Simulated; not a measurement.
## Geometry relaxation, with input and output: WN2 (part 1 of 2)

The run: geometry relaxation of WN2 (R-3m, 3 atoms in the cell). Method and program: DFT LDA+D3(BJ), scalar-relativistic, plane waves, PAW, PAW set soft_1, no spin polarisation.

The structure derives from an entry of the Crystallography Open Database. Figures and captions count atoms from 1; the log counts them from 0 in places.

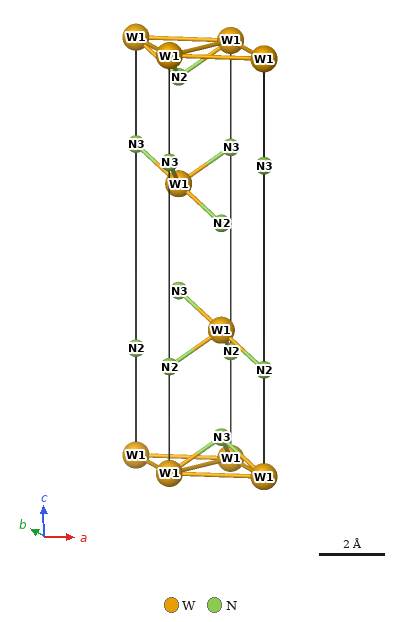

The input geometry (ball-and-stick view of the cell 3 times as large as that of the calculation, set on its symmetry axes, seen slightly off an axis; atoms are numbered from 1 in the order of the input). Near neighbours in the crystal (not all of them lie inside the picture): W has 6 N at 2.00 Å and 6 W at 2.97 Å; N has 3 W at 2.00 Å.

### Input
```yaml
crystal:
  lattice:
    - [1.4856307651, 0.8577293222, 4.4057111687]
    - [-1.4856307651, 0.8577293222, 4.4057111687]
    - [0.0, -1.7154586443, 4.4057111687]
  atoms:
    - { symbol: W, position: [0.0, 0.0, 0.0] }
    - { symbol: "N", position: [0.2557548955, 0.2557548955, 0.2557548955] }
    - { symbol: "N", position: [0.7442451045, 0.7442451045, 0.7442451045] }
basis:
  ecutwfc: 520.0
kpoints:
  mp_grid: { grid: [18, 18, 18] }
hamiltonian:
  xc: lda
  pseudopotentials: { kind: paw, paw: { folder: soft_1 } }
  dispersion: d3bj
scf:
  occupations: { method: gaussian, width: 0.1 }
output:
  forces: true
  stress: true
  eigenvalues: true
  write_density: true
  write_potential: true
  elf: true
  volumetric_format: npy
relax:
  adjacent_minimum: "off"
  f_tol: 0.005
  max_steps: 80
  cell: { stress_tol: 0.05 }
```

Run as:
```bash
dft run input.yaml --threads 2 --pin off --max-ram 4096MiB --backend cpu --events-out ev --progress --plain --runs-dir out
```

### Output
```
Warning: [file] the record states the generating functional pbe (its physics header spells it `PBE`), which answers neither for hamiltonian.xc's functional nor for the lda family's — results may be inconsistent (PPs are generated against a specific XC)
Warning: [file] the record states the generating functional pbe (its physics header spells it `PBE`), which answers neither for hamiltonian.xc's functional nor for the lda family's — results may be inconsistent (PPs are generated against a specific XC)
Warning: the engine holds no damping parameters fitted to this dispersion correction and functional, so the run takes those fitted to pbe (hamiltonian.dispersion, under Limitations)
basis.fft_grid_basis auto: the FFT boxes are laid along the combinations [[1, -1, 0], [0, 1, 0], [0, -1, 1]] of the cell's own vectors, 2.971, 4.728 and 2.971 Å long. The dense box has 24×36×24 points. Along the cell's own vectors, as sized, it would have 36×36×36, 2.25 times as many. Of the 12 symmetry operations that the crystal satisfies within crystal.symmetry.tolerance (time reversal apart; of a slab, those that keep its plane) the dense box along the cell's own vectors carries 12, and the one as laid loses 8 of those. basis.fft_grid_basis: typed keeps the cell's own vectors: state it where this run's energies or levels are differenced outside the engine with another run's, or held beside a run that keeps those vectors. Those combinations have planes normal to reciprocal vector 3, as the cell's own vectors have. Each planar average written beside output.write_density, output.write_potential has a row for each plane of the box: 24. The volumetric files lie along those combinations, not along the cell's own vectors: a cube or XSF file states them, and fields.json those of NumPy files.
Engine: dft, aarch64-unknown-linux-gnu
Pseudopotentials: kind: paw
Pseudopotential: W, paw, valence charge 14, recommended cutoff 420 eV (normal), [file]
Pseudopotential: N, paw, valence charge 5, recommended cutoff 420 eV (normal), [file]
Functional definition: SPW92
  exchange = slater_x
  correlation = pw_c
Crystal: 3 atoms, lattice volume = 33.684 Å³
Basis set: ecut = 520 eV, 935 PW (Γ), FFT grids on a1−a2, a2, −a2+a3
Bands: 16, of which v1, the nominal top of the filled ones, is band 12 counted from 1 (11 counted from 0)
Symmetry: 12 space group operations
Space group: R-3m (ITA 166), of the structure as read, at distance tolerance 3.2e-5 Å
k-points: 580 of 5832
Non-local potential: W, projectors of the file, l = 0: 3, l = 1: 2, l = 2: 2, l = 3: 1
Non-local potential: N, projectors of the file, l = 0: 2, l = 1: 2, l = 2: 1
PAW form: soft (Blöchl's): semilocal exchange-correlation on the pseudo side does not see the compensation charge
PAW frozen core: W, regenerated for the run's functional, and the local potential with it (the file was generated under x = pbe(κ = 0.804, μ = 0.2195149727645171), c = pbe(β = 0.06672455060314922))
PAW frozen core: N, regenerated for the run's functional, and the local potential with it (the file was generated under x = pbe(κ = 0.804, μ = 0.2195149727645171), c = pbe(β = 0.06672455060314922))
PAW one-centre angular grid: W, 590 points (default); XC on 64 Gauss nodes
PAW one-centre angular grid: N, 110 points (default); XC on 64 Gauss nodes
Initial density: superposition of atomic densities (chi_scale 0.1, normalization cell, long waves kept (reshape's long-wave potential 0.01 eV rms))
Initial wavefunctions: pseudopotential atomic-orbital guess
Functional: x = slater, c = lda
SCF iter   1: F=—  HF=-10881.447802 eV  |F-HF|=—  |Δ(HF+E_count)|=         —  Δρ=1.60e-1  dr2=9.89e0  ethr=3.10e-3  ⟨swp⟩=5.9  Hψ=50428  notcnv=0
preconditioner: auto → none  [insulator: Δε(μ)=1.930 eV  Ē_g=11.118 eV  σ=0.100 eV  W_gap=1.00  n_scr=8 (ndim 8)  ℏωp=25.6 eV  f_vac=0.000  D(μ)=0.00/eV (n_scr^D=0)  ε∞_Penn≈6.3]
SCF iter   2: F=—  HF=-10879.262263 eV  |F-HF|=—  |Δ(HF+E_count)|=    2.19e0  Δρ=4.63e-2  dr2=8.17e-1  ethr=3.10e-3  ⟨swp⟩=2.9  Hψ=22451  notcnv=0
SCF iter   3: F=—  HF=-10879.091619 eV  |F-HF|=—  |Δ(HF+E_count)|=   1.71e-1  Δρ=9.93e-3  dr2=1.51e-2  ethr=3.10e-3  ⟨swp⟩=2.2  Hψ=14597  notcnv=0
SCF iter   4: F=—  HF=-10879.088709 eV  |F-HF|=—  |Δ(HF+E_count)|=   2.91e-3  Δρ=2.81e-3  dr2=9.99e-4  ethr=6.28e-5  ⟨swp⟩=2.4  Hψ=17145  notcnv=0
SCF iter   5: F=—  HF=-10879.088547 eV  |F-HF|=—  |Δ(HF+E_count)|=   1.62e-4  Δρ=4.49e-4  dr2=4.47e-5  ethr=4.16e-6  ⟨swp⟩=2.9  Hψ=16056  notcnv=0
SCF iter   6: F=—  HF=-10879.088538 eV  |F-HF|=—  |Δ(HF+E_count)|=   8.68e-6  Δρ=9.93e-5  dr2=7.75e-7  ethr=1.86e-7  ⟨swp⟩=2.0  Hψ=13407  notcnv=0
SCF iter   7: F=-10879.088538 eV  HF=-10879.088538 eV  |F-HF|=5.11e-9  |Δ(HF+E_count)|=   1.25e-7  Δρ=1.15e-5  dr2=1.44e-8  ethr=4.17e-10  ⟨swp⟩=11.0  Hψ=72305  notcnv=0
SCF 1 converged in 7 iterations: F = -10879.088538 eV  dr2 = 1.44e-8
  greatest PAW one-centre occupation: 0.999 electrons in one spin orbital (limit 2), on the W atom at site 0 (counted from 0), in its partial waves of l = 0
relax step   1: F+E_penalty+E_count = -10879.08853808 eV  Δ(F+E_penalty+E_count) = +0.000e0 eV  max|allowed force component| = 9.033e-4 eV/Å  Δτ_max = 0.0000 Å  P = -0.054 GPa  Ω = 33.684 Å³  (7 SCF iters, dr2 threshold 1.00e-7 eV, accepted)
Crystal: 3 atoms, lattice volume = 33.767 Å³
Initial density: handed on by an earlier stage of this run
Initial wavefunctions: those handed on with the density
iter 1 solved again at ethr=1.17e-6 eV; its pass at ethr=3.10e-3 eV (dr2=2.81e-4 eV) is discarded
SCF iter   1: F=—  HF=-10879.088661 eV  |F-HF|=—  |Δ(HF+E_count)|=         —  Δρ=7.68e-4  dr2=2.43e-4  ethr=1.17e-6  ⟨swp⟩=2.7  Hψ=66470  notcnv=0
preconditioner: auto → none  [metal: Δε(μ)=0.020 eV  Ē_g=10.011 eV  σ=0.100 eV  W_gap=0.11  n_scr=8 (ndim 8)  ℏωp=25.6 eV  f_vac=0.024  D(μ)=0.22/eV (n_scr^D=0)]
SCF iter   2: F=—  HF=-10879.088718 eV  |F-HF|=—  |Δ(HF+E_count)|=   5.71e-5  Δρ=1.10e-3  dr2=5.59e-4  ethr=1.01e-6  ⟨swp⟩=2.0  Hψ=13931  notcnv=0  recentre
SCF iter   3: F=—  HF=-10879.088620 eV  |F-HF|=—  |Δ(HF+E_count)|=   9.79e-5  Δρ=2.13e-4  dr2=9.44e-6  ethr=1.01e-6  ⟨swp⟩=2.0  Hψ=13516  notcnv=0
SCF iter   4: F=—  HF=-10879.088620 eV  |F-HF|=—  |Δ(HF+E_count)|=   2.33e-7  Δρ=2.86e-5  dr2=1.05e-7  ethr=6.15e-10  ⟨swp⟩=8.3  Hψ=70139  notcnv=0
SCF iter   5: F=-10879.088620 eV  HF=-10879.088620 eV  |F-HF|=7.33e-9  |Δ(HF+E_count)|=   5.30e-9  Δρ=5.33e-6  dr2=9.67e-9  ethr=4.39e-10  ⟨swp⟩=7.0  Hψ=61185  notcnv=0
SCF 2 converged in 5 iterations: F = -10879.088620 eV  dr2 = 9.67e-9
relax step   2: F+E_penalty+E_count = -10879.08861978 eV  Δ(F+E_penalty+E_count) = -8.170e-5 eV  max|allowed force component| = 3.978e-3 eV/Å  Δτ_max = 0.0025 Å  P = +0.042 GPa  Ω = 33.767 Å³  energy of the carried Pulay correction = -5.374e-6 eV  (5 SCF iters, dr2 threshold 1.48e-7 eV, accepted)
Crystal: 3 atoms, lattice volume = 33.747 Å³
iter 1 solved again at ethr=5.53e-8 eV; its pass at ethr=3.10e-3 eV (dr2=1.33e-5 eV) is discarded
SCF iter   1: F=—  HF=-10879.088630 eV  |F-HF|=—  |Δ(HF+E_count)|=         —  Δρ=1.65e-4  dr2=1.13e-5  ethr=5.53e-8  ⟨swp⟩=2.7  Hψ=65148  notcnv=0
preconditioner: auto → none  [metal: Δε(μ)=0.011 eV  Ē_g=10.014 eV  σ=0.100 eV  W_gap=0.06  n_scr=8 (ndim 8)  ℏωp=25.6 eV  f_vac=0.024  D(μ)=0.21/eV (n_scr^D=0)]
SCF iter   2: F=—  HF=-10879.088633 eV  |F-HF|=—  |Δ(HF+E_count)|=   2.39e-6  Δρ=2.34e-4  dr2=2.54e-5  ethr=4.72e-8  ⟨swp⟩=2.0  Hψ=13929  notcnv=0  recentre
SCF iter   3: F=—  HF=-10879.088628 eV  |F-HF|=—  |Δ(HF+E_count)|=   4.42e-6  Δρ=4.09e-5  dr2=2.64e-7  ethr=4.72e-8  ⟨swp⟩=2.0  Hψ=13248  notcnv=0
SCF iter   4: F=-10879.088628 eV  HF=-10879.088628 eV  |F-HF|=1.16e-9  |Δ(HF+E_count)|=   1.22e-8  Δρ=7.64e-6  dr2=7.03e-9  ethr=6.32e-11  ⟨swp⟩=6.9  Hψ=61450  notcnv=0
SCF 3 converged in 4 iterations: F = -10879.088628 eV  dr2 = 7.03e-9
relax step   3: F+E_penalty+E_count = -10879.08862812 eV  Δ(F+E_penalty+E_count) = -8.337e-6 eV  max|allowed force component| = 1.144e-5 eV/Å  Δτ_max = 0.0007 Å  P = +0.010 GPa  Ω = 33.747 Å³  energy of the carried Pulay correction = -4.052e-6 eV  (4 SCF iters, dr2 threshold 1.52e-8 eV, accepted)
Initial wavefunctions: pseudopotential atomic-orbital guess (no wavefunctions were taken with the density)
iter 1 solved again at ethr=5.04e-8 eV; its pass at ethr=3.10e-3 eV (dr2=1.21e-5 eV) is discarded
SCF iter   1: F=—  HF=-10879.088631 eV  |F-HF|=—  |Δ(HF+E_count)|=         —  Δρ=6.19e-5  dr2=2.80e-8  ethr=5.04e-8  ⟨swp⟩=3.3  Hψ=76420  notcnv=0
preconditioner: auto → none  [metal: Δε(μ)=0.013 eV  Ē_g=10.013 eV  σ=0.100 eV  W_gap=0.07  n_scr=8 (ndim 8)  ℏωp=25.6 eV  f_vac=0.024  D(μ)=0.21/eV (n_scr^D=0)]
SCF iter   2: F=—  HF=-10879.088632 eV  |F-HF|=—  |Δ(HF+E_count)|=   5.02e-7  Δρ=3.10e-5  dr2=8.99e-9  ethr=1.17e-10  ⟨swp⟩=2.2  Hψ=15982  notcnv=0
SCF iter   3: F=—  HF=-10879.088632 eV  |F-HF|=—  |Δ(HF+E_count)|=   2.46e-7  Δρ=1.11e-5  dr2=3.33e-8  ethr=3.75e-11  ⟨swp⟩=2.0  Hψ=13917  notcnv=0  recentre
SCF iter   4: F=—  HF=-10879.088632 eV  |F-HF|=—  |Δ(HF+E_count)|=   9.94e-9  Δρ=8.44e-7  dr2=4.50e-11  ethr=3.75e-11  ⟨swp⟩=2.0  Hψ=13863  notcnv=0
SCF iter   5: F=-10879.088632 eV  HF=-10879.088632 eV  |F-HF|=3.64e-12  |Δ(HF+E_count)|=  1.51e-10  Δρ=1.61e-7  dr2=2.11e-12  ethr=1.00e-12  ⟨swp⟩=6.1  Hψ=41608  notcnv=0
SCF 4 converged in 5 iterations: F = -10879.088632 eV  dr2 = 2.11e-12
relax step   4: F+E_penalty+E_count = -10879.08863195 eV  Δ(F+E_penalty+E_count) = -3.831e-6 eV  max|allowed force component| = 1.274e-5 eV/Å  Δτ_max = 0.0000 Å  P = +0.009 GPa  Ω = 33.747 Å³  stress off target by 1.22e-2 GPa  SCF on the basis re-selected at this cell (its energy is not comparable with the rows above)  (5 SCF iters)
```

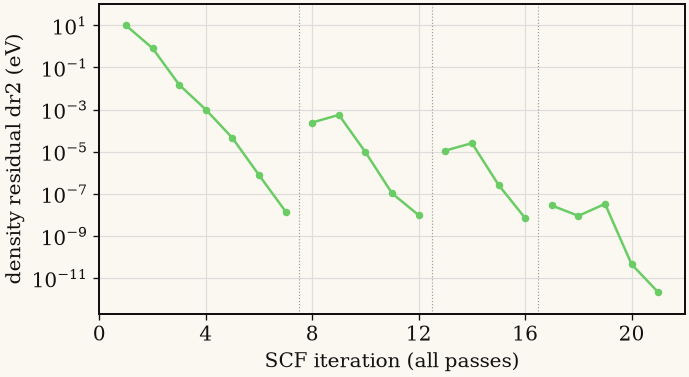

Convergence of the self-consistent field: density residual dr2 against the SCF iteration. The dotted lines part the SCF passes of the relaxation: geometry steps, rejected trials and re-solves on a re-selected basis. The passes take 7, 5, 4 and 5 iterations.

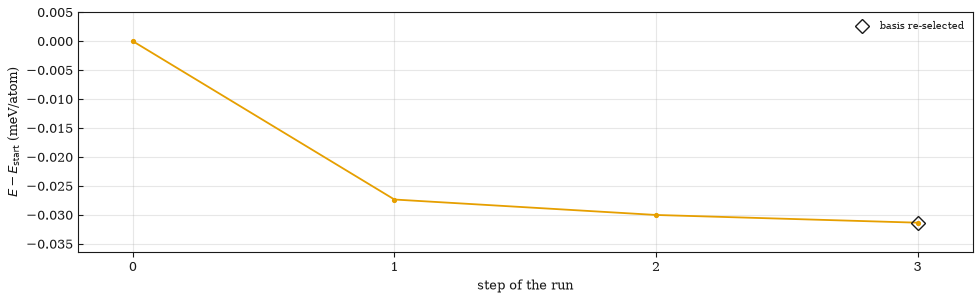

Progress of the relaxation, step by step (the first geometry is step 0 here and step 1 in the log). No atom moves by more than 0.005 Å relative to the cell. The volume changes by +0.2 %, with a = b 2.971 → 2.970 Å (−0.1 %), c 13.217 → 13.255 Å (+0.3 %). The space group stays R-3m (No. 166). After 2 geometry steps the energy has fallen by next to nothing (0.0 meV per atom). Largest force component: 0.0009 eV/Å at the start, under 0.0001 eV/Å at the end. Pressure: −0.05 GPa at the start and 0.01 GPa at the end. A last SCF at the same geometry on a re-selected plane-wave basis shifts the energy by next to nothing (0.0 meV per atom).
